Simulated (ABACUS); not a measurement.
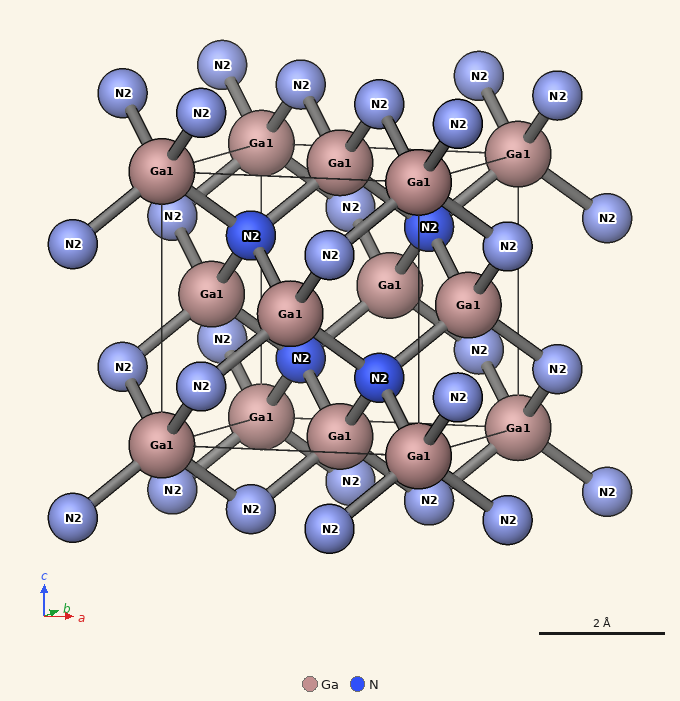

Fig. 1: The input geometry (ball-and-stick view of the cell 4 times as large as that of the calculation, set on its symmetry axes, seen slightly off an axis; neighbours outside the cell are drawn fainter; atoms are numbered from 1 in the order of the input). Near neighbours in the crystal (not all of them lie inside the picture): Ga has 4 N at 1.91 Å; N has 4 Ga at 1.91 Å.

# Run report: GaN, single-point calculation at one volume of an equation of state (part 1 of 2)

- system: GaN (2 atoms in the cell)
- method: Kohn-Sham DFT of a periodic cell, PBE, spin-orbit coupling, PseudoDojo NC FR 0.4 PBE standard, no spin polarisation (ABACUS 3.10.1)

The structure derives from a Materials Project entry. It belongs to a series of runs on one base structure; here: volume scaled by 0.94.

Input:
```
INPUT_PARAMETERS
suffix              GaN
calculation         scf
basis_type          lcao
pseudo_dir          ./
orbital_dir         ./
symmetry            0
dft_functional      pbe
ecutwfc             100
pseudo_rcut         10
nspin               4
nbands              26
ks_solver           genelpa
smearing_method     fd
smearing_sigma      0.00367493
scf_thr             1e-07
scf_nmax            100
mixing_type         broyden
mixing_beta         0.4
cal_force           1
cal_stress          1
noncolin            0
lspinorb            1
out_mul             1
```

File STRU:
```
ATOMIC_SPECIES
Ga 69.7230 Ga.upf
N 14.0070 N.upf

NUMERICAL_ORBITAL
Ga_confined-atom_8au_2s2p2d.orb
N_confined-atom_6au_2s2p1d.orb

LATTICE_CONSTANT
1.8897261246

LATTICE_VECTORS
0.0000000000 2.2074978911 2.2074978911
2.2074978911 0.0000000000 2.2074978911
2.2074978911 2.2074978911 0.0000000000

ATOMIC_POSITIONS
Direct

Ga
0.0
1
0.0000000000 0.0000000000 0.0000000000 1 1 1

N
0.0
1
0.2500000000 0.2500000000 0.2500000000 1 1 1
```

File KPT:
```
K_POINTS
0
Gamma
6 6 6 0 0 0
```

Run on 4 threads of Intel Xeon (Granite Rapids), 16 GiB of memory available, shared host.

Launch command:
```bash
OMP_NUM_THREADS=1 mpirun -np 4 abacus > log
```

What the program printed:
```
ABACUS v3.10.1

               Atomic-orbital Based Ab-initio Computation at UStc

 ------------------------------------------------------------------------------------

 READING GENERAL INFORMATION
                           global_out_dir = OUT.GaN/
                           global_in_card = INPUT
                               pseudo_dir = ./
                              orbital_dir = ./
                                    DSIZE = 4
                                    GSIZE = 1

 READING UNITCELL INFORMATION
                                    ntype = 2
                  lattice constant (Bohr) = 1.88973
              lattice constant (Angstrom) = 1

 READING ATOM TYPE 1
                               atom label = Ga
                      L=0, number of zeta = 2
                      L=1, number of zeta = 2
                      L=2, number of zeta = 2
             number of atom for this type = 1
               magnetization of element 1 = [ 0, 0, 0 ]

 READING ATOM TYPE 2
                               atom label = N
                      L=0, number of zeta = 2
                      L=1, number of zeta = 2
                      L=2, number of zeta = 1
             number of atom for this type = 1
               magnetization of element 2 = [ 0, 0, 0 ]

                        TOTAL ATOM NUMBER = 2
DIRECT COORDINATES
    atom                   x                   y                   z     mag                  vx                  vy                  vz
taud_Ga1            0.0000000000        0.0000000000        0.0000000000  0.0000        0.0000000000        0.0000000000        0.0000000000
taud_N1            0.2500000000        0.2500000000        0.2500000000  0.0000        0.0000000000        0.0000000000        0.0000000000

                          Volume (Bohr^3) = 145.187
                             Volume (A^3) = 21.5145

 Lattice vectors: (Cartesian coordinate: in unit of a_0)
                   +0             +2.2075             +2.2075
              +2.2075                  +0             +2.2075
              +2.2075             +2.2075                  +0
 Reciprocal vectors: (Cartesian coordinate: in unit of 2 pi/a_0)
            -0.226501           +0.226501           +0.226501
            +0.226501           -0.226501           +0.226501
            +0.226501           +0.226501           -0.226501
 The esolver type has been set to : ksdft_lcao

                PAO radial cut off (Bohr) = 10

 Read in pseudopotential file is Ga.upf
                     pseudopotential type = NC
          exchange-correlation functional = PBE
                 nonlocal core correction = 1
                        valence electrons = 13
                                     lmax = 2
                           number of zeta = 5
                     number of projectors = 10
                           L of projector = 0
                           L of projector = 0
                           L of projector = 1
                           L of projector = 1
                           L of projector = 1
                           L of projector = 1
                           L of projector = 2
                           L of projector = 2
                           L of projector = 2
                           L of projector = 2
                PAO radial cut off (Bohr) = 10

 Read in pseudopotential file is N.upf
                     pseudopotential type = NC
          exchange-correlation functional = PBE
                 nonlocal core correction = 1
                        valence electrons = 5
                                     lmax = 1
                           number of zeta = 3
                     number of projectors = 6
                           L of projector = 0
                           L of projector = 0
                           L of projector = 1
                           L of projector = 1
                           L of projector = 1
                           L of projector = 1
     initial pseudo atomic orbital number = 26

 SETUP THE ELECTRONS NUMBER
            electron number of element Ga = 13
      total electron number of element Ga = 13
             electron number of element N = 5
       total electron number of element N = 5
            AUTOSET number of electrons:  = 18
                           occupied bands = 18
                                   NLOCAL = 62
                                   NBANDS = 26
                                   NBANDS = 26
                                   NLOCAL = 62

%%%%%%%%%%%%%%%%%%%%%%%%%%%%%%%%%%%%%%%%%%%%%%%%%%%%%%%%%%%%%%%%%%%%%%%%%%%%%%%%%%%%%%%%%%%%%%%%%%%%%%%%%%
 Warning: the number of valence electrons in pseudopotential > 3 for Ga: [Ar] 3d10 4s2 4p1
 Pseudopotentials with additional electrons can yield (more) accurate outcomes, but may be less efficient.
 If you're confident that your chosen pseudopotential is appropriate, you can safely ignore this warning.
%%%%%%%%%%%%%%%%%%%%%%%%%%%%%%%%%%%%%%%%%%%%%%%%%%%%%%%%%%%%%%%%%%%%%%%%%%%%%%%%%%%%%%%%%%%%%%%%%%%%%%%%%%

 SETUP THE PLANE WAVE BASIS
 energy cutoff for charge/potential (unit:Ry) = 400
            fft grid for charge/potential = [ 40, 40, 40 ]
                        fft grid division = [ 5, 5, 5 ]
        big fft grid for charge/potential = [ 8, 8, 8 ]
                                     nbxx = 128
                                     nrxx = 16000

 SETUP PLANE WAVES FOR CHARGE/POTENTIAL
                    number of plane waves = 19603
                         number of sticks = 955

 PARALLEL PW FOR CHARGE/POTENTIAL
     PROC   COLUMNS(POT)             PW
        1            239           4902
        2            239           4902
        3            239           4901
        4            238           4898
 --------------- sum -------------------
        4            955          19603
                            number of |g| = 236
                                  max |g| = 36.117
                                  min |g| = 0

----------- Double Check Mixing Parameters Begin ------------
mixing_type: broyden
mixing_beta: 0.4
mixing_gg0: 1
mixing_gg0_min: 0.1
mixing_beta_mag: 1.6
mixing_gg0_mag: 0
mixing_ndim: 8
----------- Double Check Mixing Parameters End ------------

 SETUP K-POINTS
                                    nspin = 4
                   Input type of k points = Monkhorst-Pack(Gamma)
                                   nkstot = 216
K-POINTS DIRECT COORDINATES
 KPOINTS    DIRECT_X    DIRECT_Y    DIRECT_Z  WEIGHT
       1  0.00000000  0.00000000  0.00000000  0.0046
       2  0.16666667  0.00000000  0.00000000  0.0046
       3  0.33333333  0.00000000  0.00000000  0.0046
       4  0.50000000  0.00000000  0.00000000  0.0046
       5  0.66666667  0.00000000  0.00000000  0.0046
       6  0.83333333  0.00000000  0.00000000  0.0046
       7  0.00000000  0.16666667  0.00000000  0.0046
       8  0.16666667  0.16666667  0.00000000  0.0046
       9  0.33333333  0.16666667  0.00000000  0.0046
      10  0.50000000  0.16666667  0.00000000  0.0046
      11  0.66666667  0.16666667  0.00000000  0.0046
      12  0.83333333  0.16666667  0.00000000  0.0046
      13  0.00000000  0.33333333  0.00000000  0.0046
      14  0.16666667  0.33333333  0.00000000  0.0046
      15  0.33333333  0.33333333  0.00000000  0.0046
      16  0.50000000  0.33333333  0.00000000  0.0046
      17  0.66666667  0.33333333  0.00000000  0.0046
      18  0.83333333  0.33333333  0.00000000  0.0046
      19  0.00000000  0.50000000  0.00000000  0.0046
      20  0.16666667  0.50000000  0.00000000  0.0046
      21  0.33333333  0.50000000  0.00000000  0.0046
      22  0.50000000  0.50000000  0.00000000  0.0046
      23  0.66666667  0.50000000  0.00000000  0.0046
      24  0.83333333  0.50000000  0.00000000  0.0046
      25  0.00000000  0.66666667  0.00000000  0.0046
      26  0.16666667  0.66666667  0.00000000  0.0046
      27  0.33333333  0.66666667  0.00000000  0.0046
      28  0.50000000  0.66666667  0.00000000  0.0046
      29  0.66666667  0.66666667  0.00000000  0.0046
      30  0.83333333  0.66666667  0.00000000  0.0046
[... 186 further k points ...]

           k-point number in this process = 216
       minimum distributed K point number = 216

[... K-POINTS CARTESIAN COORDINATES: 216 rows ...]

[... K-POINTS DIRECT COORDINATES: 216 rows ...]

 SETUP PLANE WAVES FOR WAVE FUNCTIONS
     energy cutoff for wavefunc (unit:Ry) = 100
              fft grid for wave functions = [ 40, 40, 40 ]
                    number of plane waves = 3479
                         number of sticks = 301

 PARALLEL PW FOR WAVE FUNCTIONS
     PROC   COLUMNS(POT)             PW
        1             75            869
        2             75            869
        3             75            869
        4             76            872
 --------------- sum -------------------
        4            301           3479

 SET NONLOCAL PSEUDOPOTENTIAL PROJECTORS
 SET NONLOCAL PSEUDOPOTENTIAL PROJECTORS
 max number of nonlocal projetors among all species is 10

 -------------------------------------------
 SELF-CONSISTENT
 -------------------------------------------

 SETUP SEARCHING RADIUS FOR PROGRAM TO SEARCH ADJACENT ATOMS
                  longest orb rcut (Bohr) = 8
   longest nonlocal projector rcut (Bohr) = 1.94
                     search radius (Bohr) = 19.9
              searching radius is (Bohr)) = 19.9
         searching radius unit is (Bohr)) = 1.89
                         PeriodicBoundary = 1
                        Radius(unit:lat0) = 10.5
                                   glayer = [ 6, 6, 6 ]
                             glayer_minus = [ 5, 5, 5 ]

Find the coordinate range of the input atom(unit:lat0).
                                  min_tau = [ -22.1, -22.1, -22.1 ]
                                  max_tau = [ 23.2, 23.2, 23.2 ]
                                BoxNumber = [ 11, 11, 11 ]

 SETUP EXTENDED REAL SPACE GRID FOR GRID INTEGRATION
                          real space grid = [ 40, 40, 40 ]
                 big cell numbers in grid = [ 8, 8, 8 ]
             meshcell numbers in big cell = [ 5, 5, 5 ]
                        extended fft grid = [ 14, 14, 14 ]
                dimension of extened grid = [ 37, 37, 37 ]
                            UnitCellTotal = 125
              Atom number in sub-FFT-grid = 2
    Local orbitals number in sub-FFT-grid = 62
                                ParaV.nnr = 117472
                                 init_chg = atomic

 LCAO ALGORITHM --------------- ION=   1  ELEC=   1--------------------------------
total magnetism (Bohr mag/cell)	1.16138e-16	-1.03674e-16	-3.62185e-16
       absolute magnetism (Bohr mag/cell) = 2.58013e-15

 Density error is 0.119666251957
----------------------------------------------------------
     Energy           Rydberg                 eV
----------------------------------------------------------
 E_KohnSham     -173.6024741849      -2361.9828358121
 E_Harris       -173.7435514564      -2363.9022905634
 E_Fermi        0.8361277368         11.3761014767
----------------------------------------------------------

 LCAO ALGORITHM --------------- ION=   1  ELEC=   2--------------------------------
total magnetism (Bohr mag/cell)	4.73254e-17	1.69673e-16	1.99478e-15
       absolute magnetism (Bohr mag/cell) = 2.67217e-15

 Density error is 0.0321800120327
----------------------------------------------------------
     Energy           Rydberg                 eV
----------------------------------------------------------
 E_KohnSham     -173.6986083520      -2363.2908082582
 E_Harris       -173.7134638176      -2363.4929272361
 E_Fermi        0.9371421431         12.7504729821
----------------------------------------------------------

 LCAO ALGORITHM --------------- ION=   1  ELEC=   3--------------------------------
total magnetism (Bohr mag/cell)	-1.98677e-16	-1.94419e-16	4.08874e-16
       absolute magnetism (Bohr mag/cell) = 1.91686e-15

 Density error is 0.0208524907159
----------------------------------------------------------
     Energy           Rydberg                 eV
----------------------------------------------------------
 E_KohnSham     -173.6983795751      -2363.2876955884
 E_Harris       -173.6836077516      -2363.0867146183
 E_Fermi        0.9385341853         12.7694126879
----------------------------------------------------------

 LCAO ALGORITHM --------------- ION=   1  ELEC=   4--------------------------------
total magnetism (Bohr mag/cell)	-1.86198e-16	-1.0886e-16	5.68137e-16
       absolute magnetism (Bohr mag/cell) = 1.9916e-15

 Density error is 0.000949654571158
----------------------------------------------------------
     Energy           Rydberg                 eV
----------------------------------------------------------
 E_KohnSham     -173.6984390536      -2363.2885048349
 E_Harris       -173.6603028509      -2362.7696351779
 E_Fermi        0.9418149430         12.8140496863
----------------------------------------------------------

 LCAO ALGORITHM --------------- ION=   1  ELEC=   5--------------------------------
total magnetism (Bohr mag/cell)	-1.40227e-17	9.59396e-17	-4.69472e-16
       absolute magnetism (Bohr mag/cell) = 2.29004e-15

 Density error is 0.000374489268437
----------------------------------------------------------
     Energy           Rydberg                 eV
----------------------------------------------------------
 E_KohnSham     -173.6984416183      -2363.2885397296
 E_Harris       -173.6967724829      -2363.2658299766
 E_Fermi        0.9426133782         12.8249129542
```
